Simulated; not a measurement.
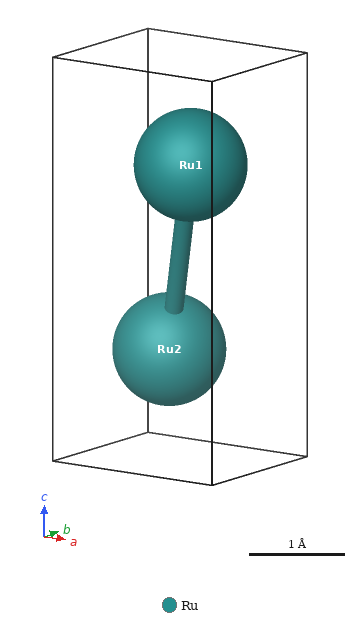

Fig. 1: The input geometry of run A (ball-and-stick view of the cell of the calculation, seen slightly off an axis; atoms are numbered from 1 in the order of the input). Near neighbours in the crystal (not all of them lie inside the picture): Ru has 12 Ru at 2.65 to 2.71 Å.

## Two runs on Ru

System: Ru (P6₃/mmc, 2 atoms in the cell).
Method of run A: Kohn-Sham DFT of a periodic cell, B3LYP, built-in PAW, no spin polarisation.

The structure derives from an entry of the Crystallography Open Database. Text and figures count atoms from 1; the logs count them from 0 in places.

Input file, run A:
```yaml
crystal:
  lattice:
    - [2.7058, 0.0, 0.0]
    - [-1.3529, 2.3432915376, 0.0]
    - [0.0, 0.0, 4.2819]
  atoms:
    - { symbol: Ru, position: [0.6666666667, 0.3333333333, 0.75] }
    - { symbol: Ru, position: [0.3333333333, 0.6666666667, 0.25] }
hamiltonian:
  xc: b3lyp
  pseudopotentials: { kind: paw }
kpoints:
  mp_grid: { grid: [6, 6, 3] }
scf:
  occupations: { method: fermi_dirac, width: 0.05 }
output:
  forces: true
  stress: true
  write_density: true
  write_potential: true
  elf: true
  volumetric_format: npy
relax:
  f_tol: 0.01
  max_steps: 40
  cell: { stress_tol: 0.05 }
```

Command:
```bash
dft run input.yaml --threads 2 --pin off --max-ram 5632MiB --backend cpu --events-out ev --progress --plain --runs-dir out
```

Hardware: 2 threads of Intel Xeon @ 2.50GHz (Skylake/Cascade Lake), 189 GiB of memory available, shared host.

Output, shortened to warnings, some set-up lines, iterations and results (run A):
```
Basis set: ecut = 420 eV, 537 PW (Γ), exchange–correlation on 40×40×60 points (8 copies of the dense FFT grid, shifted against one another)
Symmetry: 24 space group operations
k-points: 14 of 108
Initial density: superposition of atomic densities (neutral atoms: chi_scale 0, normalization atom), corrected by the library's trained network
[...]
SCF iter   1: F=—  HF=-11777.012129 eV  |F-HF|=—  |Δ(HF+E_count)|=         —  Δρ=1.52e-2  dr2=4.32e-2  ethr=1.77e-3  ⟨swp⟩=5.9  Hψ=1019  notcnv=0
SCF iter   2: F=—  HF=-11777.004738 eV  |F-HF|=—  |Δ(HF+E_count)|=   7.39e-3  Δρ=5.67e-3  dr2=2.24e-3  ethr=6.90e-6  ⟨swp⟩=2.0  Hψ=1181  notcnv=0
SCF iter   3: F=—  HF=-11777.005916 eV  |F-HF|=—  |Δ(HF+E_count)|=   1.18e-3  Δρ=2.25e-3  dr2=3.53e-4  ethr=6.90e-6  ⟨swp⟩=2.0  Hψ=509  notcnv=0
SCF iter   4: F=—  HF=-11777.006202 eV  |F-HF|=—  |Δ(HF+E_count)|=   2.86e-4  Δρ=1.08e-4  dr2=7.18e-7  ethr=1.10e-6  ⟨swp⟩=3.0  Hψ=581  notcnv=0
SCF iter   5: F=—  HF=-11777.006203 eV  |F-HF|=—  |Δ(HF+E_count)|=   1.45e-6  Δρ=3.43e-5  dr2=8.50e-8  ethr=2.24e-9  ⟨swp⟩=4.0  Hψ=768  notcnv=0
[... 88 lines ...]
SCF 14 converged in 5 iterations: F = -11779.513908 eV  dr2 = 6.72e-13
SCF iter   1: F=—  HF=-11779.513908 eV  |F-HF|=—  |Δ(HF+E_count)|=         —  Δρ=5.01e-7  dr2=9.53e-12  ethr=2.82e-11  ⟨swp⟩=9.2  Hψ=903  notcnv=0
SCF iter   2: F=-11779.513908 eV  HF=-11779.513908 eV  |F-HF|=1.06e-10  |Δ(HF+E_count)|=  8.37e-11  Δρ=2.95e-7  dr2=2.43e-12  ethr=1.00e-12  ⟨swp⟩=2.0  Hψ=508  notcnv=0
SCF 15 converged in 2 iterations: F = -11779.513908 eV  dr2 = 2.43e-12
relax step   5: F+E_penalty+E_count = -11779.51390850 eV  Δ(F+E_penalty+E_count) = -1.360e-4 eV  max|allowed force component| = 2.660e-17 eV/Å  Δτ_max = 0.0000 Å  P = -0.020 …
basis re-selected at this cell: Δ(F+E_penalty+E_count) = -1.360e-4 eV, ΔP = +0.007 GPa vs the last step (what re-selecting the basis moved, of the pressure what is left beyond the Pulay correction that the steps carried, after the strain that the cell walked since its last selection, with what the …
hybrid SCF converged: 2 outer / 7 inner (+0 warm-up), last move |dexx| = 1.34e-11 eV, tail = 8.49e-12 eV
Stability not checked: this state was not tested for a lower state beside it, because the functional holds exact exchange (a hybrid, or Hartree-Fock), whose exchange loop this test does not read (fock_operator; see scf.lower_state_search)
Free energy (F): -11779.513908 eV
Frozen-core exchange: fock
Harris-Foulkes:  -11779.513908 eV  (|F-HF|=1.06e-10)
Internal energy: -11779.513500 eV  (E = F + TS)
E sigma→0 (E₀):  -11779.513704 eV
Entropy (-TS):   -0.000409 eV (-0.204 meV/atom)
Fermi energy:    22.970016 eV
--- Per-component energies (eV) ---
  E_band       = -180.384605
  E_kinetic    = 1029.117508
  E_local      = -2556.076187  (includes V_loc(G=0)·N_el)
  E_nonlocal   = 684.464108
  E_hartree    = 821.642263
  E_xc         = -309.672669
  E_vxc        = -386.810102  (∫ρ·V_xc dr)
  E_exx        = -97.698303  (= α·E_x^exact, valence–valence)
  E_paw        = -6916.868268  (= ΣΔE_a)
  E_vpaw       = -398.967444  (= ΣTr[D̂ρ^β])
  E_aug_tail   = -0.000453  (compensation charges beyond the density's cutoff)
  E_ewald      = -4433.868410
  E_core_change = -0.553088  (= ΣΔE_core)
  E_smearing   = -0.000409  (= −TS)
  E_closure    = 0.000000  (closes the sum)
  Σ components = -11779.513908   (vs F -11779.513908, Δ=0.00e0)
--- Forces (eV/Å), atoms counted from 1 ---
  atom   1  Ru    -0.00000000    -0.00000000     0.00000000
  atom   2  Ru     0.00000000     0.00000000    -0.00000000
  max |Σ_I F_I| component: 2.31e-18 eV/Å
--- Stress (GPa, compression-positive) ---
       -0.029801       0.000000       0.000000
        0.000000      -0.029801       0.000000
        0.000000       0.000000      -0.000057
  P = ⅓ Tr σ = -0.0199 GPa (-0.199 kbar)
  guard bands above this table: 1 of the run's 20 bands, where the rule asks 2: the bands that hold charge and the lowest empty level above them stay in the table. The solve was not asked for them (output.publish_guard_bands: true or output.eigenvalues: true publishes all)
[...]
```

The input of run B differs as follows (lines with − go, lines with + come):
```diff
-  xc: b3lyp
+  xc: pbesol
-  mp_grid: { grid: [6, 6, 3] }
+  mp_grid: { grid: [11, 11, 6] }
```

What does this change do to the results?

The total energies belong to different methods, so their difference says nothing on which is more stable or more accurate. The volume per atom goes from 13.83 to 13.32 Å³. The functional changes from b3lyp to PBEsol. The irreducible k-points go from 14 to 64. On the same kind of shared host run B took about 0.11 times as long.

Output, shortened to warnings, some set-up lines, iterations and results (run B):
```
Basis set: ecut = 420 eV, 537 PW (Γ), exchange–correlation on 40×40×60 points (8 copies of the dense FFT grid, shifted against one another)
Symmetry: 24 space group operations
k-points: 64 of 726
Initial density: superposition of atomic densities (neutral atoms: chi_scale 0, normalization atom), corrected by the library's trained network
[...]
SCF iter   1: F=—  HF=-11632.998388 eV  |F-HF|=—  |Δ(HF+E_count)|=         —  Δρ=1.08e-2  dr2=2.01e-2  ethr=1.77e-3  ⟨swp⟩=5.1  Hψ=5044  notcnv=0
SCF iter   2: F=—  HF=-11632.995546 eV  |F-HF|=—  |Δ(HF+E_count)|=   2.84e-3  Δρ=5.65e-3  dr2=5.18e-3  ethr=6.29e-5  ⟨swp⟩=2.0  Hψ=2986  notcnv=0
SCF iter   3: F=—  HF=-11632.994590 eV  |F-HF|=—  |Δ(HF+E_count)|=   9.55e-4  Δρ=3.24e-4  dr2=8.29e-6  ethr=1.62e-5  ⟨swp⟩=2.0  Hψ=1898  notcnv=0
SCF iter   4: F=—  HF=-11632.994576 eV  |F-HF|=—  |Δ(HF+E_count)|=   1.40e-5  Δρ=6.44e-5  dr2=5.68e-7  ethr=2.59e-8  ⟨swp⟩=2.0  Hψ=2310  notcnv=0
SCF iter   5: F=-11632.994576 eV  HF=-11632.994576 eV  |F-HF|=2.25e-8  |Δ(HF+E_count)|=   3.21e-8  Δρ=1.72e-5  dr2=3.39e-8  ethr=1.77e-9  ⟨swp⟩=2.0  Hψ=2098  notcnv=0
[... 32 lines ...]
SCF iter   6: F=-11633.004524 eV  HF=-11633.004524 eV  |F-HF|=3.64e-12  |Δ(HF+E_count)|=  3.64e-12  Δρ=8.43e-9  dr2=9.36e-15  ethr=1.00e-12  ⟨swp⟩=1.0  Hψ=1280  notcnv=0
SCF iter   7: F=-11633.004524 eV  HF=-11633.004524 eV  |F-HF|=3.64e-12  |Δ(HF+E_count)|=  3.64e-12  Δρ=2.56e-9  dr2=4.31e-16  ethr=1.00e-12  ⟨swp⟩=1.0  Hψ=1280  notcnv=0
SCF iter   8: F=-11633.004524 eV  HF=-11633.004524 eV  |F-HF|=1.82e-12  |Δ(HF+E_count)|=    0.00e0  Δρ=6.79e-10  dr2=6.61e-17  ethr=1.00e-12  ⟨swp⟩=2.0  Hψ=3768  notcnv=0
SCF 5 converged in 8 iterations: F = -11633.004524 eV  dr2 = 6.61e-17
relax step   5: F+E_penalty+E_count = -11633.00452378 eV  Δ(F+E_penalty+E_count) = +1.405e-4 eV  max|allowed force component| = 3.701e-17 eV/Å  Δτ_max = 0.0000 Å  P = +0.005 …
basis re-selected at this cell: Δ(F+E_penalty+E_count) = +1.405e-4 eV, ΔP = +0.008 GPa vs the last step (what re-selecting the basis moved, of the pressure what is left beyond the Pulay correction that the steps carried, after the strain that the cell walked since its last selection, with what the …
SCF converged after 8 iterations
Free energy (F): -11633.004524 eV
Harris-Foulkes:  -11633.004524 eV  (|F-HF|=1.82e-12)
Internal energy: -11632.988125 eV  (E = F + TS)
E sigma→0 (E₀):  -11632.996324 eV
Entropy (-TS):   -0.016399 eV (-8.200 meV/atom)
Fermi energy:    23.854251 eV
--- Per-component energies (eV) ---
  E_band       = -94.390937
  E_kinetic    = 1029.489114
  E_local      = -2476.744616  (includes V_loc(G=0)·N_el)
  E_nonlocal   = 689.335671
  E_hartree    = 793.248899
  E_xc         = -379.659000
  E_vxc        = -478.310431  (∫ρ·V_xc dr)
  E_paw        = -6798.781944  (= ΣΔE_a)
  E_vpaw       = -444.658036  (= ΣTr[D̂ρ^β])
  E_aug_tail   = -0.000439  (compensation charges beyond the density's cutoff)
  E_ewald      = -4490.382401
  E_core_change = 0.506592  (= ΣΔE_core)
  E_smearing   = -0.016399  (= −TS)
  E_closure    = 0.000000  (closes the sum)
  Σ components = -11633.004524   (vs F -11633.004524, Δ=0.00e0)
--- Forces (eV/Å), atoms counted from 1 ---
  atom   1  Ru     0.00000000    -0.00000000     0.00000000
  atom   2  Ru     0.00000000     0.00000000     0.00000000
  max |Σ_I F_I| component: 0.00e0 eV/Å
--- Stress (GPa, compression-positive) ---
       -0.011853      -0.000000       0.000000
       -0.000000      -0.011853       0.000000
        0.000000       0.000000       0.039430
  P = ⅓ Tr σ = 0.0052 GPa (0.052 kbar)
--- Relaxed structure (4 steps of the walk, 3 accepted, 1 SCFs on fresh bases) ---
  F+E_penalty+E_count = -11633.00452378 eV   max|allowed force component| = 3.701e-17 eV/Å   (the final SCF, on the basis selected at the relaxed cell)
  cell:  # Å, volume = 26.6456 Å³
    - [2.6893105294233273, -1.1536560443542346e-34, 0.0]
    - [-1.3446552647116636, 2.3290112371455796, -5.452041920674767e-19]
    - [0.0, -9.962524050356523e-19, 4.254153750020515]
  atoms:
[...]
```

The two runs side by side:

| quantity | run A | run B |
| --- | --- | --- |
| outcome | converged | converged |
| free energy per atom (eV) | −5889.7570 | −5816.5023 |
| energy per atom, smearing taken to zero (eV) | −5889.7569 | −5816.4982 |
| gap on the mesh (eV) | 0.00 | 0.00 |
| pressure (GPa) | −0.02 | 0.01 |
| volume per atom (Å³) | 13.83 | 13.32 |
| largest force (eV/Å) | 0.000 | 0.000 |
| irreducible k-points | 14 | 64 |
| SCF iterations | – | 32 |
| wall time (shared host) | 76 s | 8.4 s |

For run A: Points of doubt noted for this run: forces on files of another functional. The k-point mesh is coarse for a cell of this size, so the results may not be converged.
